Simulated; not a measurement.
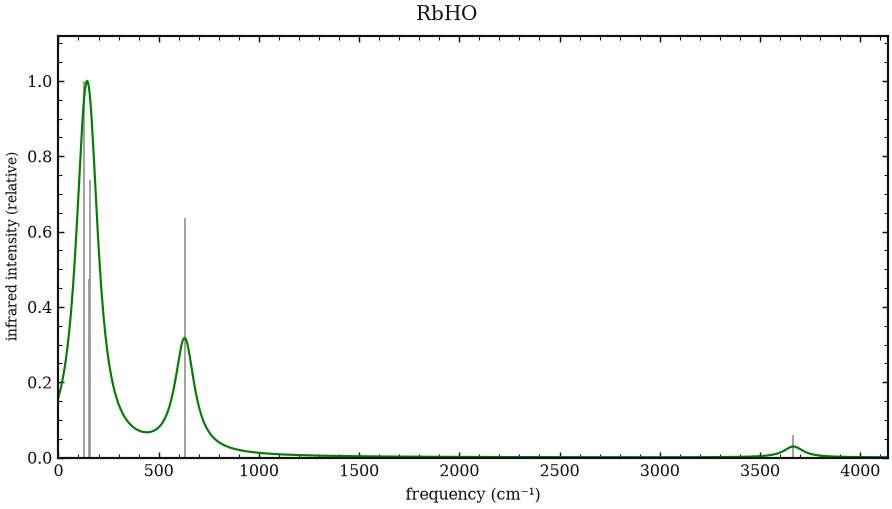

Figure. Infrared spectrum of the zone-centre phonons for RbHO, space group P2_1/m (No. 11). Lines are broadened by Lorentzians of 120 cm⁻¹ full width; the spectrum is scaled to its strongest line. These are zero-field (TO) frequencies; inactive modes don't show. Modes with imaginary frequency are left out of the spectrum.

One mode is imaginary, the softest at 324.7i cm⁻¹, so the structure is dynamically unstable. The strongest infrared line is at 127.6 cm⁻¹, followed by 157.6 (74 % of it), 629.7 (64 % of it) and 152.1 (47 % of it).

Computed with an electronic-structure code: perturbation theory at the zone centre of a relaxed insulator, optical modes (intensities summed over a level), dielectric tensors and Born charges, a negative frequency is imaginary, spin-unpolarised plane waves. Level: PBEsol.

periodic directions 3; potentials PAW; wave cutoff 420 eV; k mesh 6×6×4.

Starting cell:
```cif
data_structure
_symmetry_space_group_name_H-M 'P 1'
_symmetry_Int_Tables_number 1
_cell_length_a 4.1467
_cell_length_b 4.1200
_cell_length_c 5.9664
_cell_angle_alpha 90.000
_cell_angle_beta 104.482
_cell_angle_gamma 90.000
_cell_volume 98.69
loop_
_atom_site_label
_atom_site_type_symbol
_atom_site_fract_x
_atom_site_fract_y
_atom_site_fract_z
_atom_site_occupancy
Rb1 Rb 0.17419 0.25000 0.29014 1
Rb2 Rb 0.82581 0.75000 0.70986 1
H1 H 0.47442 0.25000 0.92176 1
H2 H 0.52558 0.75000 0.07824 1
O1 O 0.32581 0.25000 0.76689 1
O2 O 0.67419 0.75000 0.23311 1
```

Input file:
```
crystal:
  lattice:
    - [4.1466348572, 0.0, -0.0160206932]
    - [0.0, 4.1200094438, 0.0]
    - [-1.4697460823, 0.0, 5.782561394]
  atoms:
    - { symbol: Rb, position: [0.1741900367, 0.25, 0.2901388246] }
    - { symbol: Rb, position: [0.8258099633, 0.75, 0.7098611754] }
    - { symbol: H, position: [0.4744208589, 0.25, 0.9217597853] }
    - { symbol: H, position: [0.5255791411, 0.75, 0.0782402147] }
    - { symbol: O, position: [0.325809855, 0.25, 0.7668931077] }
    - { symbol: O, position: [0.674190145, 0.75, 0.2331068923] }
kpoints:
  mp_grid: { grid: [6, 6, 4] }
hamiltonian:
  xc: pbesol
scf:
  occupations: { method: fixed }
phonons:
  method: dfpt
  dielectric: true
  qpoints: [[0, 0, 0]]
  rigid_motions: translations
```

Command:
```bash
dft run input.yaml --threads 4 --pin off --max-ram 5529MiB --backend cpu --events-out ev --progress --plain --runs-dir out
```

The PBEsol phonon run behind this took 63 s on 4 threads of AMD EPYC 7R43 (Zen 3), with a peak memory of 1 GiB. The host was shared with other jobs. The program was a development build.
